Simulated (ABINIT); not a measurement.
This input was run:

```
# Datasets: ground state, then fixed potential
ndtset 2

# Pseudopotentials
pp_dirpath "./"
pseudos "Hf.upf, N.upf"

# Structure
acell 3.1904657967 3.1904657967 3.1904657967 Angstrom
rprim
     0.0000000000     0.7071067812     0.7071067812
     0.7071067812     0.0000000000     0.7071067812
     0.7071067812     0.7071067812     0.0000000000
ntypat 2
znucl 72 7
natom 2
typat 1 2
xred
     0.0000000000     0.0000000000     0.0000000000
     0.5000000000     0.5000000000     0.5000000000

# Plane-wave basis
ecut 1142.878222 eV

# Exchange and correlation
ixc 7

# Bands and occupations
occopt 3
tsmear 0.00183747

# SCF cycle
nstep 100

# Output
iomode 3
prtwf 0
prteig 0
prtebands 0
enunit 1
prtden1 1

# Dataset 1
kptopt1 1
ngkpt1 10 10 10
nshiftk1 1
shiftk1 0.0 0.0 0.0
nband1 13
tolvrs1 1.0e-10

# Dataset 2: bands along G-X-W-K-G-L-U-W-L-K
iscf2 -2
getden2 1
nband2 17
nbdbuf2 2
tolwfr2 1.0e-12
kptopt2 -9
ndivsm2 8
prteig2 1
kptbounds2
     0.0000000000     0.0000000000     0.0000000000
     0.5000000000     0.0000000000     0.5000000000
     0.5000000000     0.2500000000     0.7500000000
     0.3750000000     0.3750000000     0.7500000000
     0.0000000000     0.0000000000     0.0000000000
     0.5000000000     0.5000000000     0.5000000000
     0.6250000000     0.2500000000     0.6250000000
     0.5000000000     0.2500000000     0.7500000000
     0.5000000000     0.5000000000     0.5000000000
     0.3750000000     0.3750000000     0.7500000000
```

System: rocksalt HfN, space group Fm-3m (No. 225), 2 atoms in the primitive cell.

ABINIT 10.8.3 (patched build); LDA, PseudoDojo NC SR LDA v0.4.1 standard, no spin polarisation, no spin-orbit coupling, 10×10×10 k mesh, 1143 eV cutoff, Fermi-Dirac smearing of 0.05 eV.

Predict the main features of the band structure. The path is Γ–X–W–K–Γ–L–U–W–L–K.

A metal: 3 bands cross the Fermi level along this path. Bands cross the Fermi level on Γ–X, X–W, W–K, K–Γ, Γ–L, L–U, U–W and L–K, and not on W–L. At Γ the nearest levels lie 0.42 eV below and 1.90 eV above the Fermi level.

Spin-orbit coupling is left out, which matters for Hf. The cell is at −12 GPa in this functional.

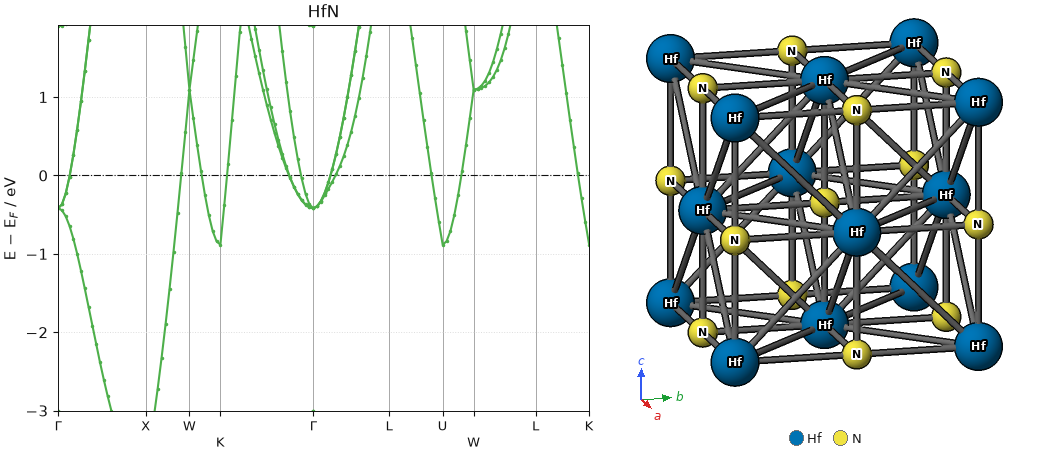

Band structure, beside the structure. Energies are counted from the Fermi level. The path runs straight from each named point to the next.

Cost: the LDA band structure behind this (2 atoms in its input) took 1.9 min of wall time on one thread of Arm Neoverse V1. Command: `abinit run.abi > log 2>&1`. The host was shared, so the time is rough.
